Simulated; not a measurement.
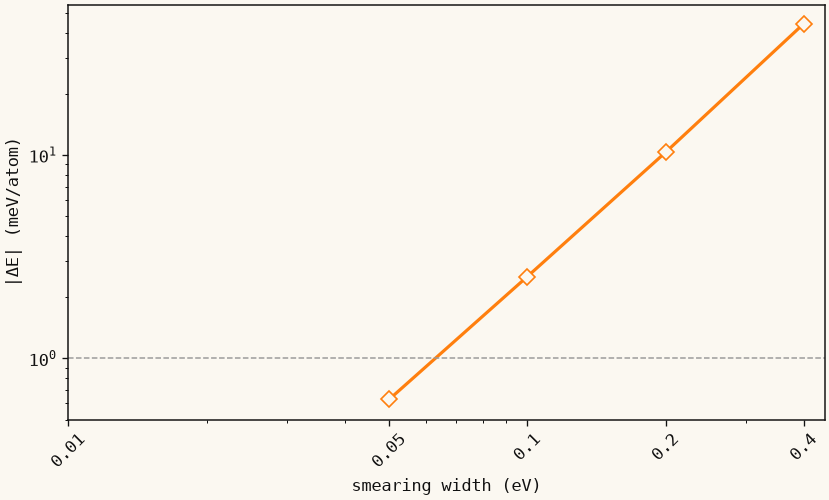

Convergence test: the smearing width is varied and all else is held.
- system: TiCo3 (Pm-3m, 4 atoms in the cell)
- method: unnamed code, DFT PBE, scalar-relativistic, plane waves, PAW; cutoff 420 eV, 6×6×6 k-mesh, collinear spins, Gaussian smearing
ΔE is the free energy less its value at the smallest setting, 0.01 eV.
Dashed lines or grey bands mark the tolerance: 1 meV/atom.
On logarithmic panels, open markers lie below the reference value and filled ones above.

From which setting is the free energy converged to 1 meV/atom?

Answer. The free energy is within 1 meV/atom of the smallest setting's value from 0.05 eV down. It is off by 44 meV/atom at 0.4 eV, 10 meV/atom at 0.2 eV and 2.5 meV/atom at 0.1 eV (always below it). The free energy falls with the width because it holds the −TS term of the fractional occupations.

Cost: 5 timed runs behind this (PBE single point; inputs of 4 atoms) took 9.8 to 11 s of wall time each (median 10 s), on one thread of Arm Neoverse V1. The hosts were shared with other jobs. The program was a development build.
